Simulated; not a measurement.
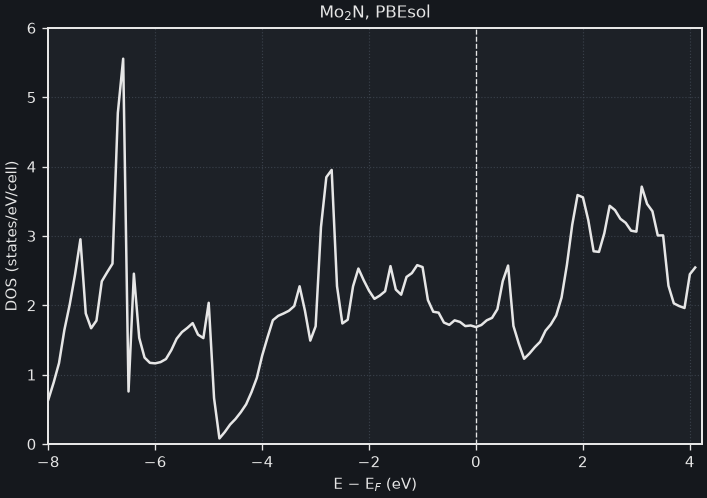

Density of states. Energies are counted from the Fermi level.

Structure: Mo2N, space group R-3m (No. 166), 3 atoms in the primitive cell; a = 2.882 Å, c = 15.006 Å (hexagonal axes).

PBEsol, built-in PAW, no spin polarisation, no spin-orbit coupling, 10×10×10 k mesh in the self-consistent step, 420 eV cutoff, Fermi-Dirac smearing of 0.05 eV.

### What is the density of states at the Fermi level?

It is a metal. The density of states at the Fermi level is about 1.7 per eV and cell (mean within 0.25 eV), or 0.57 per atom.

The density of states comes from the program's own step for it, whose mesh and broadening can differ from those of the self-consistent step. The PAW data sets were made with another functional. The cell is at −7 GPa in this functional. The cell comes from a database of computed structures, and whether it is the stable form of this composition wasn't checked.

Run time: the run behind this (3 atoms in its input) needed 7.1 s of wall time on 2 threads of Arm Neoverse V1, with a peak memory of 0.42 GiB. The host was shared, so the time is rough. The program was a development build.
